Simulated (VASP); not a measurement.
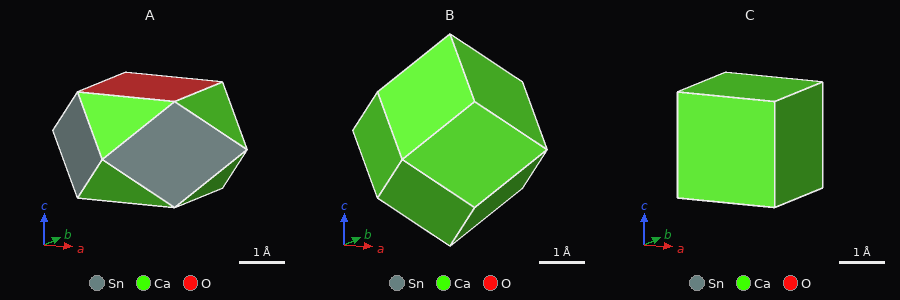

Computed Voronoi cells of the 3 sites of this structure, drawn to one scale and in one orientation; each face has the colour of the neighbour behind it.

Ca3SnO, space group Pm-3m (No. 221), a = 4.834 Å, b = 4.834 Å, c = 4.834 Å, α = 90.00°, β = 90.00°, γ = 90.00°

```tsv
site	Wyckoff	x	y	z
Sn	1a	0.0000	0.0000	0.0000
Ca	3c	0.5000	0.5000	0.0000
O	1b	0.5000	0.5000	0.5000
```

Origin: an entry of the Crystallography Open Database, as set up for an electronic-structure calculation.

Question: Which cell belongs to which site?

Answer: A is Ca (14 faces above 1 % of the solid angle, 23.5 Å³, facing Sn 33 %, Ca 33 %, O 33 %); B is Sn (12 faces above 1 % of the solid angle, 28.2 Å³, facing only Ca); C is O (6 faces above 1 % of the solid angle, 14.1 Å³, facing only Ca).

The PBE single point behind this (5 atoms in its input) took 2.3 min of wall time on one MPI rank of AMD EPYC 7R43 (Zen 3). Command: `mpirun -np 1 vasp_std > vasp.out`. The host was shared with other jobs.
